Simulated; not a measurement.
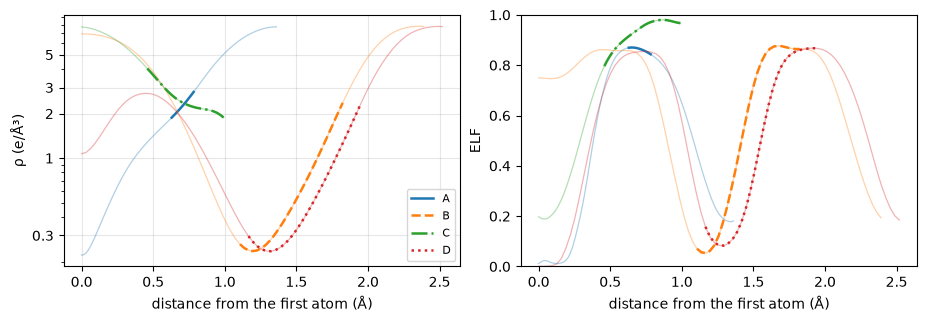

Figure. SrCaB$_{5}$H$_{2}$ClO$_{10}$. Valence electron density and electron localisation function along straight lines between neighbouring atoms. Thin, pale parts lie inside the atomic spheres.

Space group P1.

All numbers below come from an electronic-structure code, DFT PBE+D3(BJ), scalar-relativistic, plane waves, PAW.

The density is the valence pseudo-density of a PAW calculation; it isn't the true density close to the nuclei.

```xyz
20
Lattice="6.4003 0.0107 0.0032 3.1495 5.6642 0.0225 3.1791 -0.0599 5.7940" Properties=species:S:1:pos:R:3 pbc="T T T"
Sr    9.3503    3.7207    1.6352
Ca    7.2450    0.9035    4.3096
B     6.1516    3.6131    3.6379
B     8.4576    4.0605    4.5061
B     5.9212    3.3864    1.0205
B     3.7833    0.2610    4.2481
B    10.5135    2.7515    4.8494
H     1.9186    0.3021    1.6763
H     7.1464    1.2834    1.3562
Cl    4.0423    0.6352    1.2080
O     5.9197    5.0164    4.0857
O     7.1497    2.9144    0.5907
O     3.3525    1.5372    4.4410
O     7.5939    3.3108    3.5648
O     5.5398    2.6904    4.6084
O     7.3639    0.4748    1.8908
O     5.5120    3.4470    2.3164
O     8.2411    5.5280    4.3441
O     9.8589    3.8845    4.2035
O     4.9511    3.7380    0.1023
```

> Which curve belongs to which contact (B–O, Ca–O, O–H and Sr–O)? The first atom named is at distance zero.

Curve A: B–O (1.36 Å): ρ is about 2.1 e/Å³ halfway; the ELF peaks at about 0.85 between the atoms; a shared but strongly polarised pair. Curve B: Ca–O (2.39 Å): ρ at the midpoint is about 0.24 e/Å³; the ELF peaks at about 0.90 in the valence shell of O, 0.7 Å from its nucleus, and drops to about 0.05 between the two atoms (a closed-shell, largely ionic contact). Curve C: O–H (0.99 Å): the density is about 3.7 e/Å³ at the midpoint; the ELF climbs to about 1 towards the hydrogen, as it does in any bond to H: an ordinary covalent bond to hydrogen. Curve D: Sr–O (2.52 Å): ρ at the midpoint is about 0.24 e/Å³; the ELF is about 0.10 at the midpoint; a closed-shell, largely ionic contact.

Time and hardware: the PBE+D3(BJ) cell relaxation behind this (20 atoms in its input) took 84 s on 4 threads of AMD EPYC 7B13 (Zen 3), with a peak memory of 0.95 GiB. Launch command: `dft run input.yaml --threads 4 --pin off --max-ram 9216MiB --backend cpu --events-out ev --progress --plain --runs-dir out`. The host was shared, so the time is rough. The program was a development build.
